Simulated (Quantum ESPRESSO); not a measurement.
**Geometry relaxation, with input and output: TaRu (part 1 of 2)**

The run: geometry relaxation of TaRu (Cmmm, 2 atoms in the cell). Method and program: Kohn-Sham DFT of a periodic cell, PBEsol, GBRV 1.5 PBEsol, no spin polarisation (Quantum ESPRESSO 7.5).

The structure derives from a Materials Project entry.

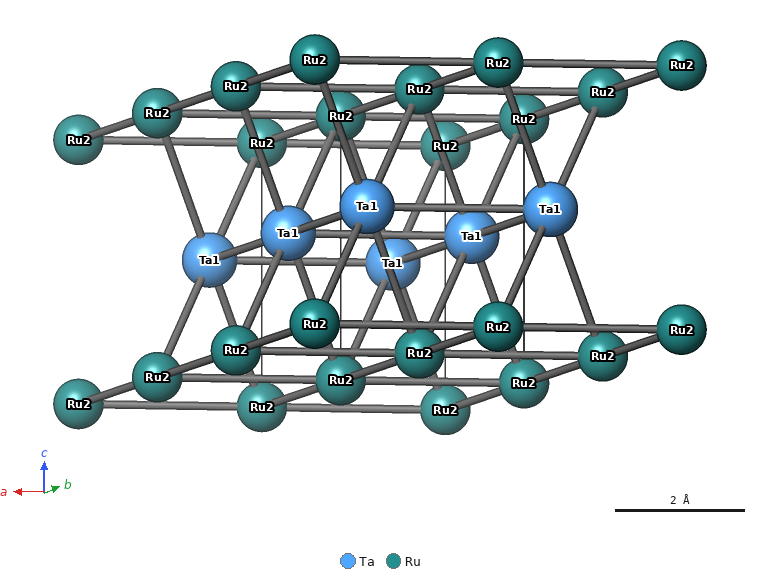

Fig. 1: The input geometry (ball-and-stick view of the cell of the calculation, repeated 2 × 3 × 1, seen at an oblique angle; atoms are numbered from 1 in the order of the input). An atom can appear more than once, as a periodic image. Near neighbours in the periodic cell (some may lie outside the picture): Ta has 4 Ru at 2.66 Å and 4 Ta at 2.87 Å; Ru has 4 Ru at 2.87 Å and 4 Ta at 2.66 Å.

### Input
```
&CONTROL
  calculation = 'relax'
  prefix = 'pwscf'
  outdir = './tmp'
  pseudo_dir = './pseudo'
  tprnfor = .true.
  tstress = .true.
  disk_io = 'low'
  nstep = 40
  forc_conv_thr = 0.0004
  etot_conv_thr = 1d-05
/
&SYSTEM
  ibrav = 0
  A = 2.86692711
  nat = 2
  ntyp = 2
  ecutwfc = 56
  ecutrho = 448
  nbnd = 22
  occupations = 'smearing'
  smearing = 'fd'
  degauss = 0.00367493
/
&ELECTRONS
  conv_thr = 4d-10
  electron_maxstep = 120
  mixing_beta = 0.5
/
&IONS
  ion_dynamics = 'bfgs'
/
ATOMIC_SPECIES
Ta   180.9479 ta_pbesol_v1.uspp.F.UPF
Ru   101.0700 ru_pbesol_v1.2.uspp.F.UPF
CELL_PARAMETERS alat
   0.5769668835   -0.8167675390    0.0000000000
   0.5769668835    0.8167675390    0.0000000000
   0.0000000000    0.0000000000    1.4518761169
ATOMIC_POSITIONS alat
Ta     0.5769668835    0.0000000000    0.7259380585
Ru     0.0000000000    0.0000000000    0.0000000000
K_POINTS automatic
7 7 5 0 0 0
```

Hardware: 2 threads of Intel Xeon (Granite Rapids), 128 GiB of memory available, shared host.

Command:
```bash
OMP_NUM_THREADS=1 mpirun -n 2 pw.x -nk 2 -in pw.in > pw.out
```

### Log
```
This program is part of the open-source Quantum ESPRESSO suite
     for quantum simulation of materials; please cite
         "P. Giannozzi et al., J. Phys.:Condens. Matter 21 395502 (2009);
         "P. Giannozzi et al., J. Phys.:Condens. Matter 29 465901 (2017);
         "P. Giannozzi et al., J. Chem. Phys. 152 154105 (2020);
          URL
     in publications or presentations arising from this work. More details at

     Message from routine setup:
     using ibrav=0 with symmetry is DISCOURAGED, use correct ibrav instead

     K-points division:     npool     =       2
     Subspace diagonalization in iterative solution of the eigenvalue problem:
     a serial algorithm will be used

     G-vector sticks info
     --------------------
     sticks:   dense  smooth     PW     G-vecs:    dense   smooth      PW
     Sum         981     487    159                34769    12295    2191

     Using Slab Decomposition

     bravais-lattice index     =            0
     lattice parameter (alat)  =       5.4177  a.u.
     unit-cell volume          =     217.5983 (a.u.)^3
     number of atoms/cell      =            2
     number of atomic types    =            2
     number of electrons       =        29.00
     number of Kohn-Sham states=           22
     kinetic-energy cutoff     =      56.0000  Ry
     charge density cutoff     =     448.0000  Ry
     scf convergence threshold =      4.0E-10
     mixing beta               =       0.5000
     number of iterations used =            8  plain     mixing
     energy convergence thresh.=      1.0E-05
     force convergence thresh. =      4.0E-04
     Exchange-correlation= SLA  PW   PSX  PSC
                           (   1   4  10   8   0   0   0)
     nstep                     =           40

     celldm(1)=   5.417707  celldm(2)=   0.000000  celldm(3)=   0.000000
     celldm(4)=   0.000000  celldm(5)=   0.000000  celldm(6)=   0.000000

     crystal axes: (cart. coord. in units of alat)
               a(1) = (   0.576967  -0.816768   0.000000 )
               a(2) = (   0.576967   0.816768   0.000000 )
               a(3) = (   0.000000   0.000000   1.451876 )

     reciprocal axes: (cart. coord. in units 2 pi/alat)
               b(1) = (  0.866601 -0.612169  0.000000 )
               b(2) = (  0.866601  0.612169 -0.000000 )
               b(3) = ( -0.000000  0.000000  0.688764 )

     PseudoPot. # 1 for Ta read from file:
     ta_pbesol_v1.uspp.F.UPF
     Pseudo is Ultrasoft + core correction, Zval = 13.0
     Generated by new atomic code, or converted to UPF format
     Using radial grid of  921 points,  7 beta functions with:
                l(1) =   0
                l(2) =   0
                l(3) =   1
                l(4) =   1
                l(5) =   2
                l(6) =   2
                l(7) =   3
     Q(r) pseudized with  6 coefficients,  rinner =    1.300   1.300   1.300
                                                       1.300   1.300   1.300
                                                       1.300

     PseudoPot. # 2 for Ru read from file:
     ru_pbesol_v1.2.uspp.F.UPF
     Pseudo is Ultrasoft + core correction, Zval = 16.0
     Generated by new atomic code, or converted to UPF format
     Using radial grid of  967 points,  6 beta functions with:
                l(1) =   0
                l(2) =   0
                l(3) =   1
                l(4) =   1
                l(5) =   2
                l(6) =   2
     Q(r) pseudized with  8 coefficients,  rinner =    1.300   1.300   1.300
                                                       1.300   1.300

     atomic species   valence    mass     pseudopotential
     Ta               13.00   180.94790     Ta( 1.00)
     Ru               16.00   101.07000     Ru( 1.00)

      8 Sym. Ops., with inversion, found

   Cartesian axes

     site n.     atom                  positions (alat units)
         1        Ta     tau(   1) = (   0.5769669   0.0000000   0.7259381  )
         2        Ru     tau(   2) = (   0.0000000   0.0000000   0.0000000  )

     number of k points=    48  Fermi-Dirac smearing, width (Ry)=  0.0037
                       cart. coord. in units 2pi/alat
        k(    1) = (   0.0000000   0.0000000   0.0000000), wk =   0.0081633
        k(    2) = (   0.0000000   0.0000000   0.1377528), wk =   0.0163265
        k(    3) = (   0.0000000   0.0000000   0.2755056), wk =   0.0163265
        k(    4) = (   0.1238001   0.0874528   0.0000000), wk =   0.0326531
        k(    5) = (   0.1238001   0.0874528   0.1377528), wk =   0.0653061
        k(    6) = (   0.1238001   0.0874528   0.2755056), wk =   0.0653061
        k(    7) = (   0.2476002   0.1749055   0.0000000), wk =   0.0326531
        k(    8) = (   0.2476002   0.1749055   0.1377528), wk =   0.0653061
        k(    9) = (   0.2476002   0.1749055   0.2755056), wk =   0.0653061
        k(   10) = (   0.3714004   0.2623583   0.0000000), wk =   0.0326531
        k(   11) = (   0.3714004   0.2623583   0.1377528), wk =   0.0653061
        k(   12) = (   0.3714004   0.2623583   0.2755056), wk =   0.0653061
        k(   13) = (   0.2476002  -0.0000000   0.0000000), wk =   0.0163265
        k(   14) = (   0.2476002  -0.0000000   0.1377528), wk =   0.0326531
        k(   15) = (   0.2476002  -0.0000000   0.2755056), wk =   0.0326531
        k(   16) = (   0.3714004   0.0874528   0.0000000), wk =   0.0326531
        k(   17) = (   0.3714004   0.0874528   0.1377528), wk =   0.0653061
        k(   18) = (   0.3714004   0.0874528   0.2755056), wk =   0.0653061
        k(   19) = (   0.4952005   0.1749055   0.0000000), wk =   0.0326531
        k(   20) = (   0.4952005   0.1749055   0.1377528), wk =   0.0653061
        k(   21) = (   0.4952005   0.1749055   0.2755056), wk =   0.0653061
        k(   22) = (  -0.2476002  -0.3498110   0.0000000), wk =   0.0326531
        k(   23) = (  -0.2476002  -0.3498110   0.1377528), wk =   0.0653061
        k(   24) = (  -0.2476002  -0.3498110   0.2755056), wk =   0.0653061
        k(   25) = (  -0.1238001  -0.2623583   0.0000000), wk =   0.0326531
        k(   26) = (  -0.1238001  -0.2623583   0.1377528), wk =   0.0653061
        k(   27) = (  -0.1238001  -0.2623583   0.2755056), wk =   0.0653061
        k(   28) = (  -0.0000000  -0.1749055   0.0000000), wk =   0.0163265
        k(   29) = (  -0.0000000  -0.1749055   0.1377528), wk =   0.0326531
        k(   30) = (  -0.0000000  -0.1749055   0.2755056), wk =   0.0326531
        k(   31) = (   0.4952005  -0.0000000   0.0000000), wk =   0.0163265
        k(   32) = (   0.4952005  -0.0000000   0.1377528), wk =   0.0326531
        k(   33) = (   0.4952005  -0.0000000   0.2755056), wk =   0.0326531
        k(   34) = (   0.6190006   0.0874528   0.0000000), wk =   0.0326531
        k(   35) = (   0.6190006   0.0874528   0.1377528), wk =   0.0653061
        k(   36) = (   0.6190006   0.0874528   0.2755056), wk =   0.0653061
        k(   37) = (  -0.1238001  -0.4372638   0.0000000), wk =   0.0326531
        k(   38) = (  -0.1238001  -0.4372638   0.1377528), wk =   0.0653061
        k(   39) = (  -0.1238001  -0.4372638   0.2755056), wk =   0.0653061
        k(   40) = (   0.0000000  -0.3498110   0.0000000), wk =   0.0163265
        k(   41) = (   0.0000000  -0.3498110   0.1377528), wk =   0.0326531
        k(   42) = (   0.0000000  -0.3498110   0.2755056), wk =   0.0326531
        k(   43) = (   0.7428007  -0.0000000   0.0000000), wk =   0.0163265
        k(   44) = (   0.7428007  -0.0000000   0.1377528), wk =   0.0326531
        k(   45) = (   0.7428007  -0.0000000   0.2755056), wk =   0.0326531
        k(   46) = (  -0.0000000  -0.5247165   0.0000000), wk =   0.0163265
        k(   47) = (  -0.0000000  -0.5247165   0.1377528), wk =   0.0326531
        k(   48) = (  -0.0000000  -0.5247165   0.2755056), wk =   0.0326531

     Dense  grid:    34769 G-vectors     FFT dimensions: (  40,  40,  54)

     Smooth grid:    12295 G-vectors     FFT dimensions: (  25,  25,  40)

     Initial potential from superposition of free atoms

     starting charge      27.9990, renormalised to      29.0000

     negative rho (up, down):  1.700E-01 0.000E+00
     Starting wfcs are   26 randomized atomic wfcs

     Self-consistent Calculation

     iteration #  1     ecut=    56.00 Ry     beta= 0.50
     Davidson diagonalization with overlap
     ethr =  1.00E-02,  avg # of iterations =  3.2

     negative rho (up, down):  1.698E-01 0.000E+00

     total energy              =    -335.81713122 Ry
     estimated scf accuracy    <       0.77132935 Ry

     iteration #  2     ecut=    56.00 Ry     beta= 0.50
     Davidson diagonalization with overlap
     ethr =  2.66E-03,  avg # of iterations =  2.0

     negative rho (up, down):  1.693E-01 0.000E+00

     total energy              =    -335.67536619 Ry
     estimated scf accuracy    <       1.73914730 Ry

     iteration #  3     ecut=    56.00 Ry     beta= 0.50
     Davidson diagonalization with overlap
     ethr =  2.66E-03,  avg # of iterations =  1.9

     negative rho (up, down):  1.707E-01 0.000E+00

     total energy              =    -335.95030219 Ry
     estimated scf accuracy    <       0.67712341 Ry

     iteration #  4     ecut=    56.00 Ry     beta= 0.50
     Davidson diagonalization with overlap
     ethr =  2.33E-03,  avg # of iterations =  1.0

     negative rho (up, down):  1.712E-01 0.000E+00

     total energy              =    -336.01378298 Ry
     estimated scf accuracy    <       0.00309485 Ry

     iteration #  5     ecut=    56.00 Ry     beta= 0.50
     Davidson diagonalization with overlap
     ethr =  1.07E-05,  avg # of iterations =  4.1

     negative rho (up, down):  1.715E-01 0.000E+00

     total energy              =    -336.01425860 Ry
     estimated scf accuracy    <       0.00013303 Ry

     iteration #  6     ecut=    56.00 Ry     beta= 0.50
     Davidson diagonalization with overlap
     ethr =  4.59E-07,  avg # of iterations =  1.9

     negative rho (up, down):  1.715E-01 0.000E+00

     total energy              =    -336.01426827 Ry
     estimated scf accuracy    <       0.00001248 Ry

     iteration #  7     ecut=    56.00 Ry     beta= 0.50
     Davidson diagonalization with overlap
     ethr =  4.30E-08,  avg # of iterations =  1.9

     negative rho (up, down):  1.715E-01 0.000E+00

     total energy              =    -336.01426936 Ry
     estimated scf accuracy    <       0.00000057 Ry

     iteration #  8     ecut=    56.00 Ry     beta= 0.50
     Davidson diagonalization with overlap
     ethr =  1.98E-09,  avg # of iterations =  3.6

     negative rho (up, down):  1.715E-01 0.000E+00

     total energy              =    -336.01426954 Ry
     estimated scf accuracy    <       0.00000014 Ry

     iteration #  9     ecut=    56.00 Ry     beta= 0.50
     Davidson diagonalization with overlap
     ethr =  4.68E-10,  avg # of iterations =  1.1

     negative rho (up, down):  1.715E-01 0.000E+00

     total energy              =    -336.01426955 Ry
     estimated scf accuracy    <          6.7E-09 Ry

     iteration # 10     ecut=    56.00 Ry     beta= 0.50
     Davidson diagonalization with overlap
     ethr =  2.31E-11,  avg # of iterations =  2.1

     negative rho (up, down):  1.715E-01 0.000E+00

     End of self-consistent calculation

          k = 0.0000 0.0000 0.0000 (  1567 PWs)   bands (ev):

   -52.1273 -47.4381 -22.2540 -22.0281 -21.8742 -13.9742 -13.5617 -13.4024
    12.2539  15.0350  16.8474  17.8255  18.8829  20.1505  20.1749  21.4772
    22.9345  24.0070  24.2011  26.5029  31.5880  33.0838

          k = 0.0000 0.0000 0.1378 (  1565 PWs)   bands (ev):

   -52.1267 -47.4391 -22.2438 -22.0265 -21.8741 -14.0027 -13.5681 -13.4022
    12.7436  15.2323  17.0183  18.2427  19.0349  19.8605  20.0921  20.4689
    22.3049  23.6381  24.0244  25.2336  32.3422  34.1883

          k = 0.0000 0.0000 0.2755 (  1552 PWs)   bands (ev):

   -52.1258 -47.4408 -22.2272 -22.0239 -21.8740 -14.0488 -13.5784 -13.4017
    13.9257  15.3824  17.3926  18.8254  19.2167  19.2674  19.6001  20.0004
    20.9159  23.1251  23.2365  23.7690  34.0877  36.1946

          k = 0.1238 0.0875 0.0000 (  1550 PWs)   bands (ev):

   -52.1215 -47.4281 -22.2422 -22.0594 -21.9029 -13.9686 -13.6798 -13.4605
    12.8768  15.5087  16.9741  17.8439  18.8810  19.7131  20.2794  21.5541
    21.7081  23.8640  24.3919  27.7607  31.6862  32.8118

          k = 0.1238 0.0875 0.1378 (  1553 PWs)   bands (ev):

   -52.1210 -47.4289 -22.2355 -22.0594 -21.9028 -13.9897 -13.6797 -13.4610
    13.3125  15.7116  17.0931  18.0673  18.9108  19.4799  20.1321  20.5761
    21.8926  23.5074  24.0977  26.4021  32.6733  34.1651

          k = 0.1238 0.0875 0.2755 (  1551 PWs)   bands (ev):

   -52.1203 -47.4302 -22.2241 -22.0600 -21.9026 -14.0216 -13.6817 -13.4617
    14.4133  15.8242  17.4034  18.2911  18.4272  18.9402  19.7081  20.4427
    21.7969  23.1271  23.9017  24.0998  34.4629  36.0730

          k = 0.2476 0.1749 0.0000 (  1549 PWs)   bands (ev):

   -52.1084 -47.4056 -22.2156 -22.1601 -21.9355 -14.0233 -13.9561 -13.4984
    14.4402  16.4995  17.2050  17.7473  18.6439  19.0344  20.3459  20.5009
    22.5433  23.9009  24.0407  29.4639  30.4512  32.4274

          k = 0.2476 0.1749 0.1378 (  1550 PWs)   bands (ev):

   -52.1082 -47.4059 -22.2174 -22.1628 -21.9357 -14.0208 -13.9523 -13.4967
    14.5787  16.4391  17.2311  17.9446  18.2481  19.5590  19.9404  20.6600
    22.5099  23.5849  24.1999  28.1509  30.7426  34.4987

          k = 0.2476 0.1749 0.2755 (  1536 PWs)   bands (ev):
```

The PBEsol relaxation behind this (2 atoms in its input) took 12 s of wall time on 2 MPI ranks of Intel Xeon 6975P-C (Granite Rapids). The machine was shared with other jobs, which can slow a run.
